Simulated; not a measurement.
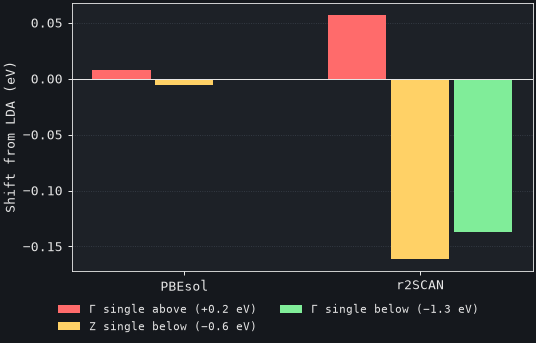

Levels near the Fermi level of NbRu, space group P4/mmm, 2 atoms in the cell (a = 3.000 Å, c = 3.380 Å (tetragonal axes)), a metal, by three methods on one cell, as shifts from LDA. Each level is counted from the Fermi level of its run and named by k point, degeneracy (spin aside) and side; the legend gives its LDA energy.

Question: Which method departs most from LDA, and how?

Answer: r2SCAN: it moves Γ single above by +0.06 eV, Z single below by −0.16 eV and Γ single below by −0.14 eV. At these levels the other method stays within 0.01 eV of LDA.

| method | Γ single above (eV) | Z single below (eV) | Γ single below (eV) |
| --- | --- | --- | --- |
| LDA | 0.24 | −0.64 | −1.34 |
| PBEsol | 0.25 | −0.64 | −1.34 |
| r2SCAN | 0.30 | −0.80 | −1.48 |

Settings. LDA: all-electron LAPW, 9×9×8 k mesh, Fermi-Dirac smearing of 0.05 eV. PBEsol: all-electron LAPW, 9×9×8 k mesh, Fermi-Dirac smearing of 0.05 eV. r2SCAN: all-electron LAPW, 9×9×8 k mesh, Fermi-Dirac smearing of 0.05 eV. No run carries moments or holds spin-orbit coupling.

The Fermi levels are those of this mesh and smearing.

Wall-clock times with 2 atoms in the input: PBEsol single point, 19 s on one thread of Arm Neoverse V2; r2SCAN single point, 38 s on one thread of Arm Neoverse V1; LDA band structure, 64 s on one thread of Intel Xeon at 2.5 GHz (Skylake/Cascade Lake). The times give a sense of scale, and aren't a controlled comparison. The hosts were shared with other jobs. The program was a development build.
